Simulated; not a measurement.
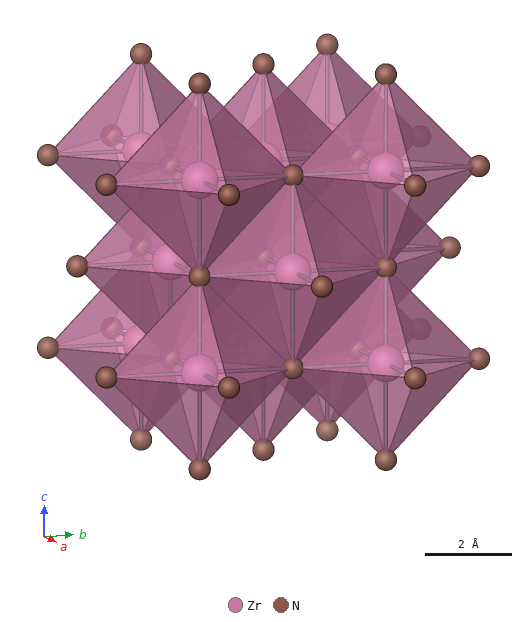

**Figure 1.** The structure as given in the input (polyhedral view of the cell 4 times as large as that of the calculation, set on its symmetry axes, seen slightly off an axis; polyhedra are completed across the faces of the cell).

# Run report: ZrN, geometry relaxation

- system: ZrN (Fm-3m, 2 atoms in the cell)
- method: DFT PBE+D3(BJ), scalar-relativistic, plane waves, PAW, no spin polarisation

The structure derives from an entry of the Crystallography Open Database.

## Log
```
Engine: dft, x86_64-unknown-linux-gnu
Pseudopotentials: kind: paw
Pseudopotential: Zr, paw, valence charge 12, recommended cutoff 420 eV (normal), Zr.paw
Pseudopotential: N, paw, valence charge 5, recommended cutoff 420 eV (normal), N.paw
Functional definition: PBE
  parameter kappa = 0.804
  parameter beta = 0.06672455060314922
  exchange = pbe_x(kappa = kappa, mu = beta*pi^2/3)
  correlation = pbe_c(beta = beta)
Crystal: 2 atoms, lattice volume = 23.837 Å³
Basis set: ecut = 420 eV, 459 PW (Γ), exchange–correlation on 48×48×48 points (8 copies of the dense FFT grid, shifted against one another)
Bands: 13, of which v1, the nominal top of the filled ones, is band 9 counted from 1 (8 counted from 0)
Symmetry: 48 space group operations
Space group: Fm-3m (ITA 225), of the structure as read, at distance tolerance 2.9e-5 Å
k-points: 145 of 4096
Non-local potential: Zr, projectors of the file, l = 0: 3, l = 1: 2, l = 2: 2, l = 3: 2
Non-local potential: N, projectors of the file, l = 0: 2, l = 1: 2, l = 2: 1
PAW form: soft (Blöchl's): semilocal exchange-correlation on the pseudo side does not see the compensation charge
PAW one-centre angular grid: Zr, 590 points (default); XC on 64 Gauss nodes
PAW one-centre angular grid: N, 110 points (default); XC on 64 Gauss nodes
Initial density: superposition of atomic densities (neutral atoms: chi_scale 0, normalization atom), corrected by the library's trained network
Initial wavefunctions: pseudopotential atomic-orbital guess
Functional: x = pbe(κ = 0.804, μ = 0.2195149727645171), c = pbe(β = 0.06672455060314922)
SCF iter   1: F=—  HF=-4572.169560 eV  |F-HF|=—  |Δ(HF+E_count)|=         —  Δρ=1.34e-3  dr2=4.77e-4  ethr=1.77e-3  ⟨swp⟩=5.0  Hψ=9162  notcnv=0
preconditioner: auto → none  [metal: Δε(μ)=0.014 eV  Ē_g=18.924 eV  σ=0.100 eV  W_gap=0.08  n_scr=8 (ndim 8)  ℏωp=29.5 eV  f_vac=0.000  D(μ)=0.74/eV (n_scr^D=0)  sad-step TF]
SCF iter   2: F=—  HF=-4572.169306 eV  |F-HF|=—  |Δ(HF+E_count)|=   2.54e-4  Δρ=8.49e-4  dr2=2.07e-4  ethr=2.81e-6  ⟨swp⟩=2.5  Hψ=4037  notcnv=0
SCF iter   3: F=—  HF=-4572.169300 eV  |F-HF|=—  |Δ(HF+E_count)|=   5.55e-6  Δρ=2.58e-4  dr2=1.34e-5  ethr=1.22e-6  ⟨swp⟩=2.0  Hψ=2279  notcnv=0
SCF iter   4: F=—  HF=-4572.169290 eV  |F-HF|=—  |Δ(HF+E_count)|=   1.05e-5  Δρ=5.64e-5  dr2=5.80e-7  ethr=7.86e-8  ⟨swp⟩=2.0  Hψ=3011  notcnv=0
iter 5 did not close the SCF: its close was put off for the readings that it lacked (scf_convergence_deferred on its scf_iter line)
SCF iter   5: F=-4572.169290 eV  HF=-4572.169290 eV  |F-HF|=3.50e-9  |Δ(HF+E_count)|=   5.92e-8  Δρ=9.91e-6  dr2=1.47e-8  ethr=3.41e-9  ⟨swp⟩=2.0  Hψ=3076  notcnv=0
SCF iter   6: F=-4572.169290 eV  HF=-4572.169290 eV  |F-HF|=8.80e-10  |Δ(HF+E_count)|=   1.07e-8  Δρ=3.02e-6  dr2=1.34e-9  ethr=8.67e-11  ⟨swp⟩=2.9  Hψ=6300  notcnv=0
SCF 1 converged in 6 iterations: F = -4572.169290 eV  dr2 = 1.34e-9
  greatest PAW one-centre occupation: 0.996 electrons in one spin orbital (limit 2), on the Zr atom at site 0 (counted from 0), in its partial waves of l = 0
relax step   1: F+E_penalty+E_count = -4572.16928986 eV  Δ(F+E_penalty+E_count) = +0.000e0 eV  max|allowed force component| = 3.918e-29 eV/Å  Δτ_max = 0.0000 Å  P = -1.620 GPa  Ω = 23.837 Å³  (6 SCF iters, dr2 threshold 1.00e-7 eV, accepted)
Crystal: 2 atoms, lattice volume = 23.601 Å³
Initial density: handed on by an earlier stage of this run
Initial wavefunctions: those handed on with the density
iter 1 solved again at ethr=4.03e-6 eV; its pass at ethr=3.10e-3 eV (dr2=6.84e-4 eV) is discarded
SCF iter   1: F=—  HF=-4572.170450 eV  |F-HF|=—  |Δ(HF+E_count)|=         —  Δρ=1.56e-3  dr2=6.32e-4  ethr=4.03e-6  ⟨swp⟩=1.2  Hψ=10507  notcnv=0
preconditioner: auto → none  [metal: Δε(μ)=0.014 eV  Ē_g=18.987 eV  σ=0.100 eV  W_gap=0.08  n_scr=8 (ndim 8)  ℏωp=29.6 eV  f_vac=0.000  D(μ)=0.74/eV (n_scr^D=0)]
SCF iter   2: F=—  HF=-4572.170317 eV  |F-HF|=—  |Δ(HF+E_count)|=   1.34e-4  Δρ=4.13e-4  dr2=5.41e-5  ethr=3.71e-6  ⟨swp⟩=2.1  Hψ=2195  notcnv=0
SCF iter   3: F=—  HF=-4572.170301 eV  |F-HF|=—  |Δ(HF+E_count)|=   1.59e-5  Δρ=7.13e-5  dr2=1.05e-6  ethr=3.18e-7  ⟨swp⟩=2.1  Hψ=2194  notcnv=0
iter 4 did not close the SCF: its close was put off for the readings that it lacked (scf_convergence_deferred on its scf_iter line)
SCF iter   4: F=-4572.170301 eV  HF=-4572.170301 eV  |F-HF|=3.83e-9  |Δ(HF+E_count)|=   4.82e-8  Δρ=1.05e-5  dr2=1.23e-8  ethr=6.16e-9  ⟨swp⟩=2.2  Hψ=2624  notcnv=0
iter 5 did not close the SCF: its close was put off for the readings that it lacked (scf_convergence_deferred on its scf_iter line)
SCF iter   5: F=-4572.170301 eV  HF=-4572.170301 eV  |F-HF|=6.00e-11  |Δ(HF+E_count)|=   5.04e-9  Δρ=8.33e-7  dr2=5.52e-11  ethr=7.26e-11  ⟨swp⟩=2.3  Hψ=3062  notcnv=0
SCF iter   6: F=-4572.170301 eV  HF=-4572.170301 eV  |F-HF|=9.09e-13  |Δ(HF+E_count)|=  6.09e-11  Δρ=7.95e-8  dr2=5.19e-13  ethr=1.00e-12  ⟨swp⟩=1.0  Hψ=4523  notcnv=0
SCF 2 converged in 6 iterations: F = -4572.170301 eV  dr2 = 5.19e-13
relax step   2: F+E_penalty+E_count = -4572.17030058 eV  Δ(F+E_penalty+E_count) = -1.011e-3 eV  max|allowed force component| = 5.949e-30 eV/Å  Δτ_max = 0.0000 Å  P = +1.017 GPa  Ω = 23.601 Å³  energy of the carried Pulay correction = +5.496e-4 eV  (6 SCF iters, dr2 threshold 2.00e-7 eV, accepted)
Crystal: 2 atoms, lattice volume = 23.691 Å³
iter 1 solved again at ethr=6.12e-7 eV; its pass at ethr=3.10e-3 eV (dr2=1.04e-4 eV) is discarded
SCF iter   1: F=—  HF=-4572.170398 eV  |F-HF|=—  |Δ(HF+E_count)|=         —  Δρ=6.07e-4  dr2=9.57e-5  ethr=6.12e-7  ⟨swp⟩=1.1  Hψ=10100  notcnv=0
preconditioner: auto → none  [metal: Δε(μ)=0.013 eV  Ē_g=18.957 eV  σ=0.100 eV  W_gap=0.07  n_scr=8 (ndim 8)  ℏωp=29.5 eV  f_vac=0.000  D(μ)=0.75/eV (n_scr^D=8)]
SCF iter   2: F=—  HF=-4572.170375 eV  |F-HF|=—  |Δ(HF+E_count)|=   2.37e-5  Δρ=1.61e-4  dr2=8.28e-6  ethr=5.63e-7  ⟨swp⟩=2.0  Hψ=2190  notcnv=0
iter 3 did not close the SCF: its close was put off for the readings that it lacked (scf_convergence_deferred on its scf_iter line)
SCF iter   3: F=-4572.170373 eV  HF=-4572.170373 eV  |F-HF|=6.52e-8  |Δ(HF+E_count)|=   1.80e-6  Δρ=2.77e-5  dr2=1.58e-7  ethr=4.87e-8  ⟨swp⟩=2.1  Hψ=2202  notcnv=0
iter 4 did not close the SCF: its close was put off for the readings that it lacked (scf_convergence_deferred on its scf_iter line)
SCF iter   4: F=-4572.170373 eV  HF=-4572.170373 eV  |F-HF|=5.33e-10  |Δ(HF+E_count)|=   7.51e-9  Δρ=4.08e-6  dr2=1.93e-9  ethr=9.29e-10  ⟨swp⟩=2.2  Hψ=2599  notcnv=0
iter 5 did not close the SCF: its close was put off for the readings that it lacked (scf_convergence_deferred on its scf_iter line)
SCF iter   5: F=-4572.170373 eV  HF=-4572.170373 eV  |F-HF|=8.19e-12  |Δ(HF+E_count)|=  6.25e-10  Δρ=3.28e-7  dr2=8.78e-12  ethr=1.13e-11  ⟨swp⟩=2.3  Hψ=3063  notcnv=0
SCF iter   6: F=-4572.170373 eV  HF=-4572.170373 eV  |F-HF|=0.00e0  |Δ(HF+E_count)|=  9.09e-12  Δρ=2.87e-8  dr2=6.37e-14  ethr=1.00e-12  ⟨swp⟩=1.0  Hψ=4350  notcnv=0
SCF 3 converged in 6 iterations: F = -4572.170373 eV  dr2 = 6.37e-14
relax step   3: F+E_penalty+E_count = -4572.17037290 eV  Δ(F+E_penalty+E_count) = -7.232e-5 eV  max|allowed force component| = 2.735e-29 eV/Å  Δτ_max = 0.0000 Å  P = -0.010 GPa  Ω = 23.691 Å³  energy of the carried Pulay correction = +3.383e-4 eV  (6 SCF iters, dr2 threshold 2.00e-7 eV, accepted)
Initial wavefunctions: pseudopotential atomic-orbital guess (no wavefunctions were taken with the density)
iter 1 solved again at ethr=2.71e-8 eV; its pass at ethr=3.10e-3 eV (dr2=4.61e-6 eV) is discarded
SCF iter   1: F=—  HF=-4572.170017 eV  |F-HF|=—  |Δ(HF+E_count)|=         —  Δρ=3.14e-5  dr2=3.74e-8  ethr=2.71e-8  ⟨swp⟩=3.4  Hψ=15207  notcnv=0
preconditioner: auto → none  [metal: Δε(μ)=0.015 eV  Ē_g=18.959 eV  σ=0.100 eV  W_gap=0.08  n_scr=8 (ndim 8)  ℏωp=29.5 eV  f_vac=0.000  D(μ)=0.74/eV (n_scr^D=0)]
SCF iter   2: F=—  HF=-4572.170013 eV  |F-HF|=—  |Δ(HF+E_count)|=   3.20e-6  Δρ=1.49e-5  dr2=5.84e-9  ethr=2.20e-10  ⟨swp⟩=2.0  Hψ=2650  notcnv=0
SCF iter   3: F=—  HF=-4572.170013 eV  |F-HF|=—  |Δ(HF+E_count)|=   2.27e-8  Δρ=1.99e-6  dr2=1.12e-10  ethr=3.44e-11  ⟨swp⟩=2.0  Hψ=2543  notcnv=0
iter 4 did not close the SCF: its close was put off for the readings that it lacked (scf_convergence_deferred on its scf_iter line)
SCF iter   4: F=-4572.170013 eV  HF=-4572.170013 eV  |F-HF|=0.00e0  |Δ(HF+E_count)|=  4.95e-10  Δρ=1.44e-7  dr2=1.77e-12  ethr=1.00e-12  ⟨swp⟩=2.0  Hψ=2559  notcnv=0
iter 5 did not close the SCF: its close was put off for the readings that it lacked (scf_convergence_deferred on its scf_iter line)
SCF iter   5: F=-4572.170013 eV  HF=-4572.170013 eV  |F-HF|=9.09e-13  |Δ(HF+E_count)|=  1.82e-12  Δρ=3.08e-8  dr2=9.93e-14  ethr=1.00e-12  ⟨swp⟩=1.0  Hψ=1885  notcnv=0
iter 6 did not close the SCF: its close was put off for the readings that it lacked (scf_convergence_deferred on its scf_iter line)
SCF iter   6: F=-4572.170013 eV  HF=-4572.170013 eV  |F-HF|=0.00e0  |Δ(HF+E_count)|=  9.09e-13  Δρ=3.74e-9  dr2=1.46e-15  ethr=1.00e-12  ⟨swp⟩=1.0  Hψ=1885  notcnv=0
iter 7 did not close the SCF: its close was put off for the readings that it lacked (scf_convergence_deferred on its scf_iter line)
SCF iter   7: F=-4572.170013 eV  HF=-4572.170013 eV  |F-HF|=9.09e-13  |Δ(HF+E_count)|=  9.09e-13  Δρ=5.44e-10  dr2=2.96e-17  ethr=1.00e-12  ⟨swp⟩=1.0  Hψ=1885  notcnv=0
SCF iter   8: F=-4572.170013 eV  HF=-4572.170013 eV  |F-HF|=9.09e-13  |Δ(HF+E_count)|=  1.82e-12  Δρ=8.37e-11  dr2=2.87e-19  ethr=1.00e-12  ⟨swp⟩=2.0  Hψ=4545  notcnv=0
SCF 4 converged in 8 iterations: F = -4572.170013 eV  dr2 = 2.87e-19
relax step   4: F+E_penalty+E_count = -4572.17001348 eV  Δ(F+E_penalty+E_count) = +3.594e-4 eV  max|allowed force component| = 2.261e-29 eV/Å  Δτ_max = 0.0000 Å  P = -0.031 GPa  Ω = 23.691 Å³  stress off target by 3.11e-2 GPa  SCF on the basis re-selected at this cell (its energy is not comparable with the rows above)  (8 SCF iters)
```

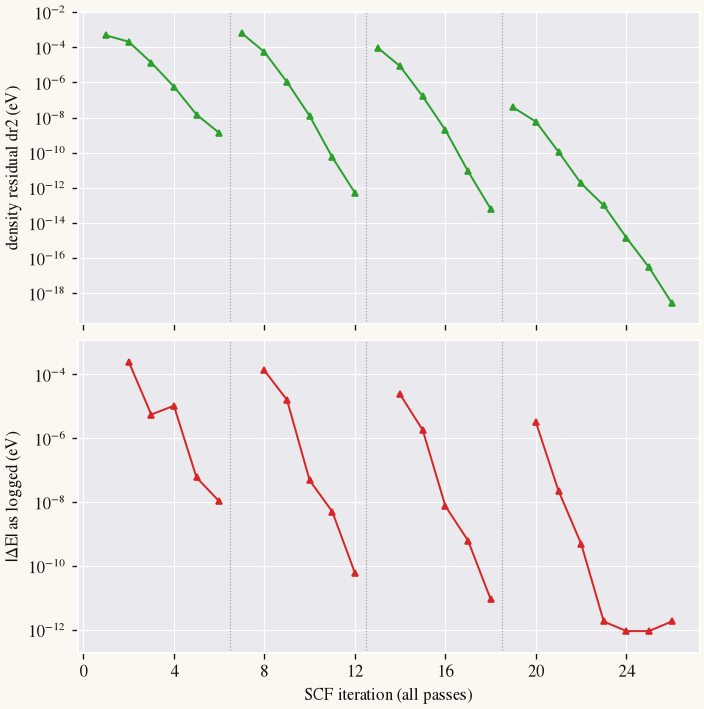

**Figure 2.** Convergence of the self-consistent field: density residual dr2 and size of the energy change against the SCF iteration. The dotted lines part the SCF passes of the relaxation: geometry steps, rejected trials and re-solves on a re-selected basis. The passes take 6, 6, 6 and 8 iterations.

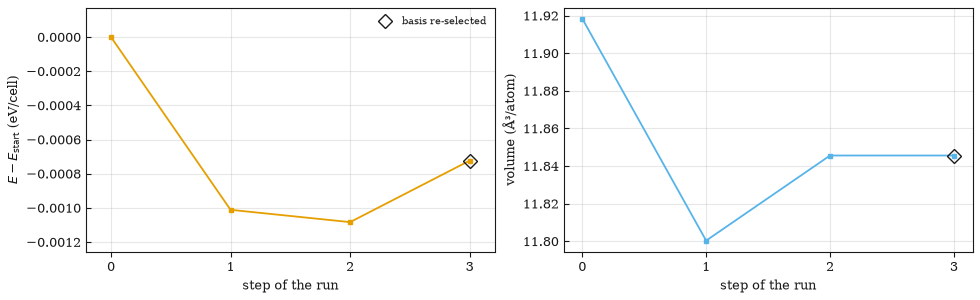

**Figure 3.** Progress of the relaxation, step by step (the first geometry is step 0 here and step 1 in the log). The atoms keep their places relative to the cell (all moves are under 0.005 Å). Cell: a = b = c 4.568 → 4.559 Å (−0.2 %). Volume −0.6 %. Distances before and after: Zr1–Zr1 3.230 → 3.224 Å, Zr1–N2 2.284 → 2.280 Å. The space group stays Fm-3m (No. 225). After 2 geometry steps the energy has fallen by 1.1 meV per cell of the calculation. All forces vanish by symmetry, so only the cell relaxes. The pressure goes from −1.62 to −0.03 GPa. A last SCF at the same geometry on a re-selected plane-wave basis shifts the energy by +0.4 meV per cell of the calculation. (Atoms are counted from 1 in the order of the input.)

```
basis re-selected at this cell: Δ(F+E_penalty+E_count) = +3.594e-4 eV, ΔP = -0.021 GPa vs the last step (what re-selecting the basis moved, of the pressure what is left beyond the Pulay correction that the steps carried, after the strain that the cell walked since its last selection, with what the two solves' SCF thresholds leave and, on support functions, any second-order correction that the steps lacked; it is no measure of the basis error at this ecutwfc). This SCF's stress stands 3.11e-2 GPa from its target on what of the cell is left free (relax.cell.stress_tol is 5.00e-2 GPa) and its largest allowed force component is 2.26e-29 eV/Å (relax.f_tol is 5.00e-3 eV/Å): within both
SCF converged after 8 iterations
Free energy (F): -4572.170013 eV
Harris-Foulkes:  -4572.170013 eV  (|F-HF|=9.09e-13)
Internal energy: -4572.166289 eV  (E = F + TS)
E sigma→0 (E₀):  -4572.168151 eV
Entropy (-TS):   -0.003725 eV (-1.862 meV/atom)
Fermi energy:    18.000875 eV
--- Per-component energies (eV) ---
  E_band       = -20.611115
  E_kinetic    = 468.871703
  E_local      = -613.078169  (includes V_loc(G=0)·N_el)
  E_nonlocal   = 123.210671
  E_hartree    = 185.041475
  E_xc         = -224.675740
  E_vxc        = -271.296538  (∫ρ·V_xc dr)
  E_paw        = -3080.523571  (= ΣΔE_a)
  E_vpaw       = -98.401849  (= ΣTr[D̂ρ^β])
  E_aug_tail   = 0.000117  (compensation charges beyond the density's cutoff)
  E_ewald      = -1430.145324
  E_disp       = -0.867451  (pairwise vdW)
  E_smearing   = -0.003725  (= −TS)
  E_closure    = 0.000000  (closes the sum)
  Σ components = -4572.170013   (vs F -4572.170013, Δ=0.00e0)
--- Forces (eV/Å), atoms counted from 1 ---
  atom   1  Zr    -0.00000000     0.00000000     0.00000000
  atom   2  N      0.00000000     0.00000000     0.00000000
  max |Σ_I F_I| component: 3.89e-29 eV/Å
--- Stress (GPa, compression-positive) ---
       -0.031065      -0.000000      -0.000000
       -0.000000      -0.031065       0.000000
       -0.000000      -0.000000      -0.031065
  P = ⅓ Tr σ = -0.0311 GPa (-0.311 kbar)
--- Band table (eV; the first three rows and the last of 145) ---
  k-point 0: bands = ["-31.5411", "-9.1461", "-9.1461", "-9.1461", "1.6462", "15.3202", "15.3202", "15.3202", "17.5935", "17.5935", "17.5935", "19.6221", "19.6221"]
  k-point 1: bands = ["-31.5354", "-9.1991", "-9.1499", "-9.1499", "1.7298", "14.9697", "15.0791", "15.0791", "17.7178", "17.7178", "17.7199", "19.9239", "19.9239"]
  k-point 2: bands = ["-31.5191", "-9.3468", "-9.1606", "-9.1606", "1.9670", "14.1749", "14.5329", "14.5329", "17.9618", "18.0381", "18.0381", "20.6943", "20.6943"]
  k-point 144: bands = ["-31.3386", "-9.8316", "-9.8316", "-9.5933", "2.7931", "12.5012", "13.2373", "13.2373", "19.0420", "19.0420", "22.6563", "22.7665", "24.0671"]
--- Relaxed structure (3 steps of the walk, 3 accepted, 1 SCFs on fresh bases) ---
  F+E_penalty+E_count = -4572.17001348 eV   max|allowed force component| = 2.261e-29 eV/Å   (the final SCF, on the basis selected at the relaxed cell)
  cell:  # Å, volume = 23.6913 Å³
    - [7.388289447698605e-34, 2.2795686369120274, 2.2795686369120274]
    - [2.2795686369120274, 1.9750786564034e-33, 2.2795686369120274]
    - [2.2795686369120274, 2.2795686369120274, 1.2107728514690618e-33]
  atoms:
    - { symbol: Zr, position: [3.7238765744739136e-34, -3.0212583528750654e-34, -1.6160219096774863e-34] }
    - { symbol: N, position: [0.49999999999999994, 0.49999999999999994, 0.49999999999999994] }
```

## Trajectory as extended XYZ (Å, eV, eV/Å), 4 frames, from step=1 to step=4
```
2
Lattice="0.0000 2.2842 2.2842 2.2842 0.0000 2.2842 2.2842 2.2842 0.0000" Properties=species:S:1:pos:R:3:forces:R:3 step=1 energy=-4572.16929 pressure_GPa=-1.62
Zr    0.0000    0.0000    0.0000    0.0000   0.0000   0.0000
N     2.2842    2.2842    2.2842    0.0000   0.0000   0.0000
2
Lattice="0.0000 2.2767 2.2767 2.2767 0.0000 2.2767 2.2767 2.2767 0.0000" Properties=species:S:1:pos:R:3:forces:R:3 step=2 energy=-4572.17030 pressure_GPa=1.02
Zr    0.0000    0.0000    0.0000    0.0000   0.0000   0.0000
N     2.2767    2.2767    2.2767    0.0000   0.0000   0.0000
2
Lattice="0.0000 2.2796 2.2796 2.2796 0.0000 2.2796 2.2796 2.2796 0.0000" Properties=species:S:1:pos:R:3:forces:R:3 step=3 energy=-4572.17037 pressure_GPa=-0.01
Zr    0.0000    0.0000    0.0000    0.0000   0.0000   0.0000
N     2.2796    2.2796    2.2796    0.0000   0.0000   0.0000
2
Lattice="0.0000 2.2796 2.2796 2.2796 0.0000 2.2796 2.2796 2.2796 0.0000" Properties=species:S:1:pos:R:3:forces:R:3 step=4 energy=-4572.17001 pressure_GPa=-0.03
Zr    0.0000    0.0000    0.0000    0.0000   0.0000   0.0000
N     2.2796    2.2796    2.2796    0.0000   0.0000   0.0000
```

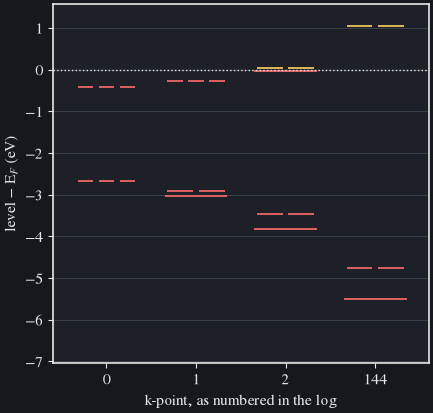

**Figure 4.** Kohn–Sham levels near the Fermi level (dotted) at the few k-points that the log prints; levels within 0.02 eV of each other stand side by side. The system is metallic on the full mesh.

The run was set up as follows.

## The input
```yaml
crystal:
  lattice:
    - [0.0, 2.28423, 2.28423]
    - [2.28423, 0.0, 2.28423]
    - [2.28423, 2.28423, 0.0]
  atoms:
    - { symbol: Zr, position: [0.0, 0.0, 0.0] }
    - { symbol: "N", position: [0.5, 0.5, 0.5] }
basis:
  ecutwfc: 420
kpoints:
  mp_grid: { grid: [16, 16, 16] }
hamiltonian:
  xc: pbe
  dispersion: d3bj
scf:
  occupations: { method: gaussian, width: 0.1 }
output:
  forces: true
  stress: true
  eigenvalues: true
relax:
  adjacent_minimum: "off"
  f_tol: 0.005
  max_steps: 80
  cell: { stress_tol: 0.05 }
```

Launch command:
```bash
dft run input.yaml --threads 4 --pin off --max-ram 12288MiB --backend cpu --events-out ev --progress --plain --runs-dir out
```

## Summary

```tsv
quantity	value
outcome	converged
space group (tolerance 0.01 Å)	Fm-3m (225)
electrons treated	17
free energy	−4572.1700 eV
Fermi energy	18.001 eV
gap on the k-point mesh	none (metallic)
pressure	−0.03 GPa
final volume	23.69 Å³
largest force (length of the vector) at the end	under 0.001 eV/Å
final cell	a = 3.224 Å, b = 3.224 Å, c = 3.224 Å, α = 60.00°, β = 60.00°, γ = 60.00°
hardware	4 threads of Intel Xeon (Granite Rapids), 16 GiB of memory available, shared host
wall time	2 s (CPU time 6.7 s)
peak memory	0.43 GiB
```

The cell holds an odd number of electrons but the run has no spin polarisation.
